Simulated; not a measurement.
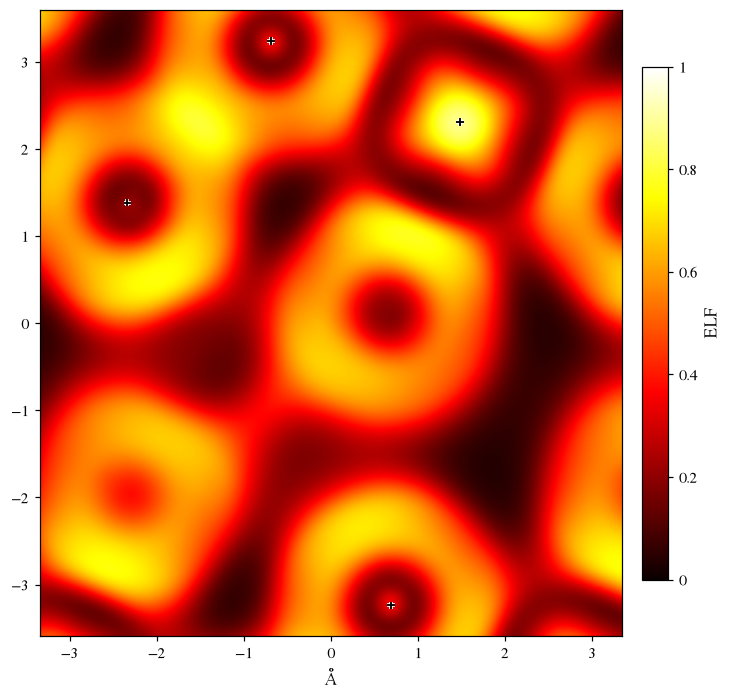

The ELF on a plane through atoms (crosses mark nuclei in the plane).

Theory: DFT r2SCAN, scalar-relativistic, plane waves, PAW.

Candidates:
A. SrTe, a = 4.58 Å, b = 4.58 Å, c = 4.21 Å, α = 90.00°, β = 90.00°, γ = 120.00°. Space group P-6m2; started from the WC prototype, which need not be the ambient phase.
B. FeAs2, a = 5.25 Å, b = 5.97 Å, c = 2.87 Å, α = 90.00°, β = 90.00°, γ = 90.00°. Space group Pnnm; started from the FeAs2 prototype; the program warned that a starting moment wasn't kept; spin-polarised, but the moments vanished.

Which system is this?

Answer. Candidate B: FeAs2 on the (111) plane of the conventional cell, which holds Fe and As. Fe–As (2.36 Å): the ELF is about 0.50 at the midpoint. As–As (2.49 Å): the ELF peaks at about 0.80 between the atoms; a covalent bond.

Of two timed runs behind this (r2SCAN single point; inputs of 2 to 6 atoms), the shorter took 29 s of wall time and the longer 3.8 min, on 2 to 4 threads of Arm Neoverse V1. The hosts were shared, so the times are rough. The program was a development build.
